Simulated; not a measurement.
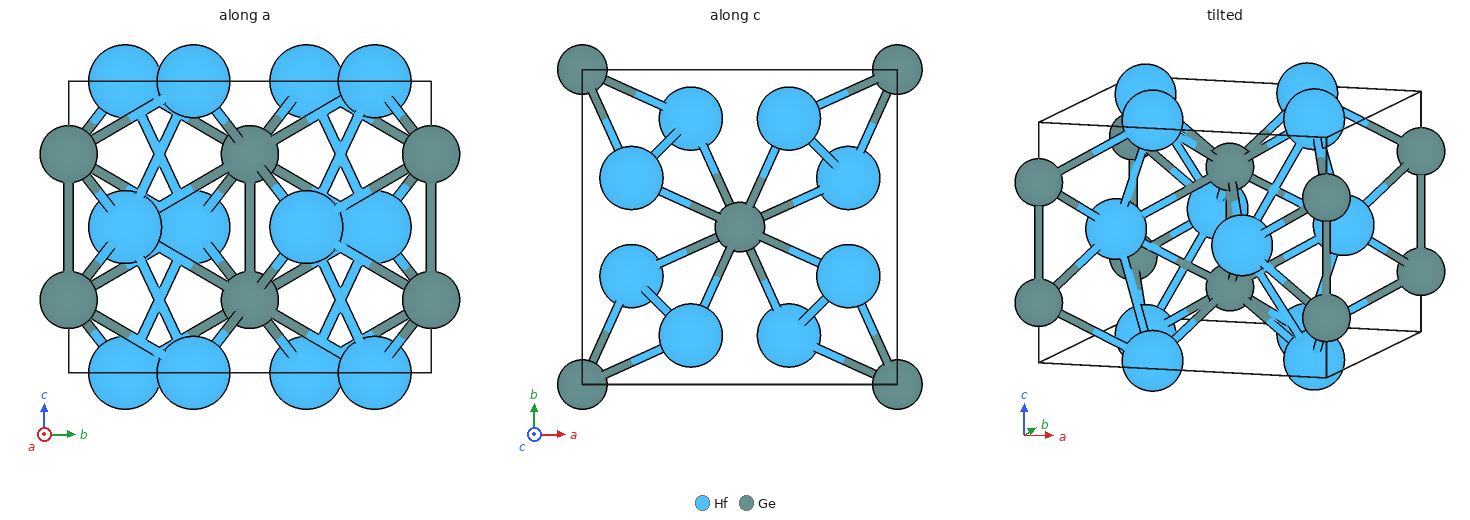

Shown here is a ball-and-stick view of the crystal, taken along the a axis, along the c axis and slightly off an axis. Atoms at the boundary of the conventional unit cell (the box) are drawn once for each face, edge or corner they touch.

Lattice: a = 6.581 Å, b = 6.581 Å, c = 5.293 Å, α = 90.00°, β = 90.00°, γ = 90.00°.

### Read off the composition.

Hf₂Ge. The cell holds 8 Hf, 4 Ge, counting shared atoms by their share.

### What lattice type does the structure have?

Body-centred tetragonal.

### Identify the space group.

I4/mcm (No. 140), with Hf on 8h and Ge on 4a.

The model was built from a structure listed in the Materials Project. Earlier steps of the study may have refined or changed the cell and positions. It was run through an electronic-structure code as a DFT input.

Timing: the PBE single point behind this (6 atoms in its input) needed 7.2 s of wall time on one thread of Arm Neoverse V2, with a peak memory of 0.43 GiB. The host was shared, and the program was a development build.
